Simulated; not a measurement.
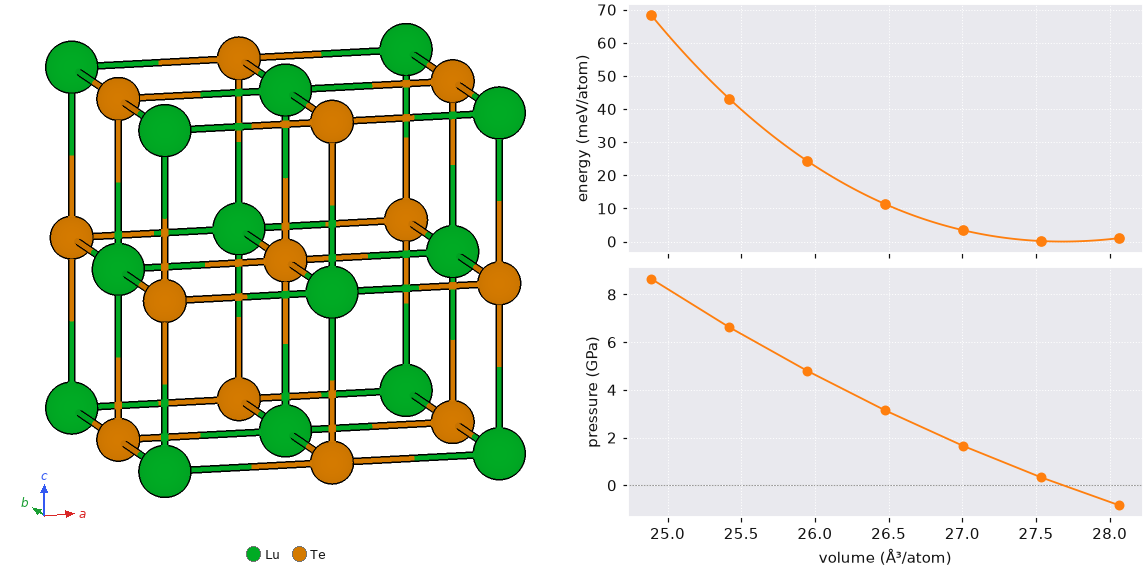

Energy and pressure against volume for LuTe, space group Fm-3m (No. 225). The conventional cell is drawn beside the plot.

A third-order Birch–Murnaghan fit gives V0 = 27.68 Å³/atom, B0 = 63.7 GPa and B′ = 4.7. The energy is 68.41 meV/atom at volume 24.89 Å³/atom and 1.03 meV/atom at 28.07 Å³/atom; the lowest computed point is at volume 27.54 Å³/atom (0.16 meV/atom), in a single well. The pressure falls from 8.66 GPa at volume 24.89 Å³/atom to −0.84 GPa at 28.07 Å³/atom, and changes sign near 27.69 Å³/atom.

How it was computed, with an electronic-structure code: plane-wave DFT, no spin polarisation; energies at scaled volumes of the given cell, shape and fractions fixed, counted from the fit's minimum, third-order Birch-Murnaghan fit. Level: PBE.

- k mesh: 8×8×8
- occupations: Fermi–Dirac
- smearing width: 0.05 eV
- potentials: built-in PAW
- wave cutoff: 420 eV
- density cutoff: 1680 eV

Cell as given: a = 4.215 Å, b = 4.215 Å, c = 4.215 Å, α = 60.00°, β = 60.00°, γ = 60.00°; 2 atoms.

Timing: the PBE equation of state behind this (2 atoms in its input) needed 13 s on 2 threads of Arm Neoverse V1. The host was shared, and the program was a development build.
